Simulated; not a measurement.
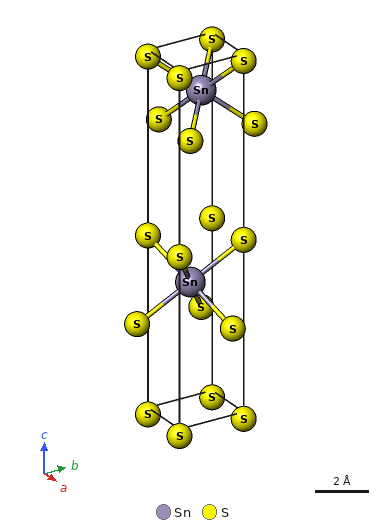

Ball-and-stick drawing of the structure, looking slightly off an axis. The frame is the conventional unit cell; atoms at its boundary are shown with their periodic copies. Some atoms of the next cells are drawn as well.

The composition is SnS2.

### What lies around Sn?

Six S in an octahedral arrangement at about 2.6 Å.

### In how many dimensions do the bonds extend?

The contacts within bonding distance build SnS2 layers parallel to (001).

The model was built from a structure listed in the Materials Project. Earlier steps of the study may have refined or changed the cell and positions. It went into a calculation with the program.

Run time: the PBE single point behind this (12 atoms in its input) needed 7.3 s (wall time) on one thread of Intel Xeon at 2.7 GHz, with a peak memory of 0.51 GiB. The host was shared with other jobs. The program was a development build.
